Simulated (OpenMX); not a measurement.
```yaml
crystal:
  lattice:
    - [3.17591, 0.00000, 0.00000]
    - [0.00000, 4.49590, 0.00000]
    - [0.00000, 0.00000, 4.16242]
  atoms:
    - { symbol: Ta, position: [0.00000, 0.50000, 0.50000] }
    - { symbol: Ta, position: [0.50000, 0.00000, 0.50000] }
    - { symbol: Ru, position: [0.00000, 0.00000, 0.00000] }
    - { symbol: Ru, position: [0.50000, 0.50000, 0.00000] }
```

Space group Cmmm; a cell that goes back to a database of computed crystals (as listed there, or changed since), not necessarily the ambient phase; computed pressure about 23 GPa in this cell.

Method: Kohn-Sham DFT of a periodic cell, PBE, OpenMX 2013 PBE set in OpenMX 3.8.5.

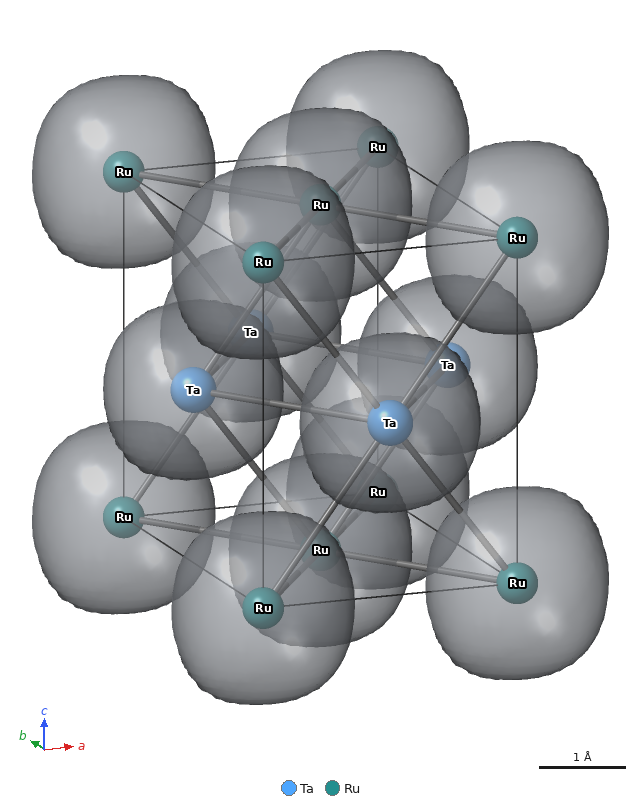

TaRu. Isosurface of the valence pseudo-density at 0.5 e/Å³ (grey), seen slightly off an axis. Sticks mark near contacts.

Q: Which contacts does the surface bridge?

A: At this value the density breaks into separate islands; it holds about 75 % of the electrons treated as valence. It bridges none of the near contacts. It is pinched off along the sampled Ta–Ru (2.62 Å), Ta–Ta (2.75 Å) and Ru–Ru (2.75 Å) contacts. On the grid the lowest density along these lines, outside the cores, is 0.42 e/Å³ (Ta–Ru, 2.62 Å), 0.34 e/Å³ (Ta–Ta, 2.75 Å) and 0.34 e/Å³ (Ru–Ru, 2.75 Å).

Cost: a run of the PBE single point behind this (2 atoms in its input) took 2.5 min (wall time) on one thread of Arm Neoverse V1. Command: `openmx TaRu.dat -nt 1 > TaRu.std`. The host was shared with other jobs.
